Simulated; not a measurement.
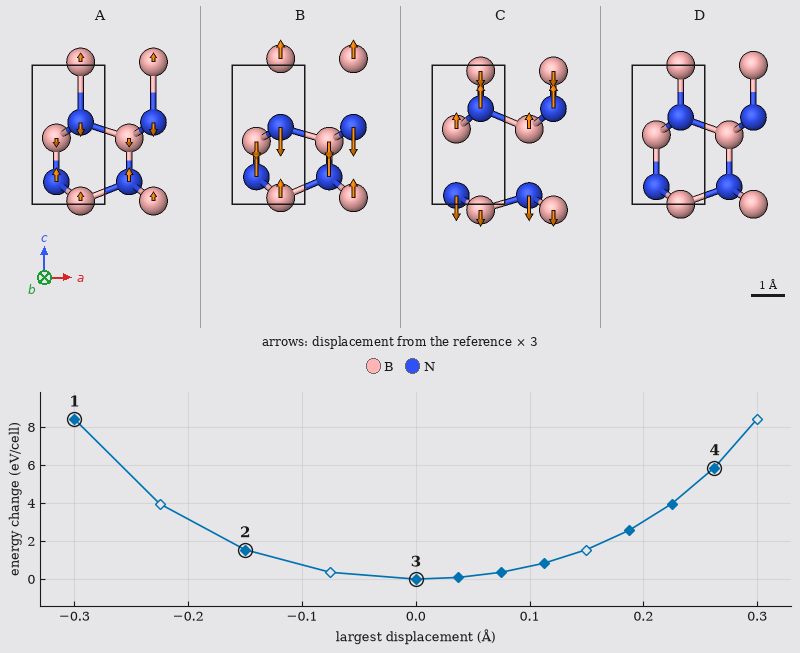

A scan of crystalline BN (P6_3mc): a normal mode at the zone centre is frozen in with the cell fixed, the amplitude being the largest displacement of an atom. The frames are shuffled; the numbered points of the plot belong to them. Hollow markers are points alike by symmetry, not computed again. The picture is a ball-and-stick view of the cell of the calculation, repeated 2 × 2 × 1 with one cell outlined, seen along the b axis. Orange arrows: displacements from the reference.

Computed with an electronic-structure code, DFT PBE, scalar-relativistic, plane waves, PAW. Set-up: plane-wave cutoff 420 eV; k-point mesh 12 × 12 × 6; occupations gaussian; smearing width 0.05 eV; no spin polarisation. Energies (free energies at the smearing named) are counted from the relaxed crystal.

> Match the frames to the points.

Point 1 is frame B (the amplitude −0.30 Å, 8.43 eV/cell); 2 is frame A (the amplitude −0.15 Å, 1.55 eV/cell); 3 is frame D (the amplitude 0.00 Å, 0.00 eV/cell); 4 is frame C (the amplitude 0.2625 Å, 5.87 eV/cell). The harmonic wavenumber of the mode is 949 cm⁻¹, a stable vibration. Of the computed points the lowest is at the amplitude 0.00 Å, 0.00 eV/cell. The well is symmetric. At the highest point the shortest interatomic distance is 1.08 Å, against 1.57 Å in the reference. The distortion takes the space group from P6_3mc to P3m1.

Wall time of the runs, where recorded: PBE single point (9 runs, 4 atoms), 1.5 to 2.8 s each; PBE phonon run, 19 s. They ran on 2 threads of Intel Xeon Platinum 8259CL (Skylake/Cascade Lake). Launch command: `dft run input.yaml --threads 2 --pin off --max-ram 5120MiB --backend cpu --events-out ev --progress --plain --runs-dir out`. This isn't a like-for-like benchmark. The hosts were shared, so the times are rough. The program was a development build.
